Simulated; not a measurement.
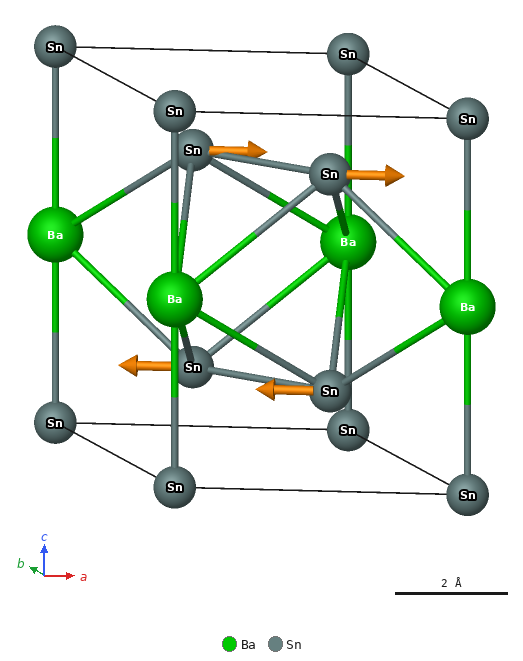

One vibrational mode of a crystal of BaSn5 at the zone centre. The orange arrows give the relative displacements of the atoms. A ball-and-stick model of the cell of the calculation, seen slightly off an axis.

Computed with an electronic-structure code, DFT LDA, scalar-relativistic, plane waves, PAW.

Input
```yaml
crystal:
  lattice:
    - [5.2920793101, 0.0, 0.0]
    - [-2.6460396551, 4.5830751214, 0.0]
    - [0.0, 0.0, 6.9600946599]
  atoms:
    - { symbol: Ba, position: [0.0, 0.0, 0.5] }
    - { symbol: Sn, position: [0.6666666667, 0.3333333333, 0.7884089633] }
    - { symbol: Sn, position: [0.0, 0.0, 0.0] }
    - { symbol: Sn, position: [0.6666666667, 0.3333333333, 0.2115910367] }
    - { symbol: Sn, position: [0.3333333333, 0.6666666667, 0.2115910367] }
    - { symbol: Sn, position: [0.3333333333, 0.6666666667, 0.7884089633] }
basis:
  ecutwfc: 420
kpoints:
  mp_grid: { grid: [12, 12, 6] }
hamiltonian:
  xc: lda
scf:
  occupations: { method: fermi_dirac, width: 0.15 }
output:
  eigenvalues: true
phonons:
  method: dfpt
  eigenvectors: true
```

Command:
```bash
dft run input.yaml --threads 2 --pin off --max-ram 6144MiB --backend cpu --events-out ev --progress --plain --runs-dir out
```

The frequencies depend somewhat on the k-mesh and the smearing.

What mode is this, and where does it lie in the spectrum?

This is the E₁g mode (doubly degenerate; one member of the set is drawn) at 60 cm⁻¹, optical level 2 of 10, counted from below, Raman-active by symmetry. The Ba and Sn (1a) atoms stay at rest; atoms of one kind move against one another, with no net shift of their sublattice.

The LDA phonon run behind this took 25 min (wall time) on 2 threads of Intel Xeon Platinum 8375C (Ice Lake), with a peak memory of 4.8 GiB. The host was shared with other jobs. The program was a development build.
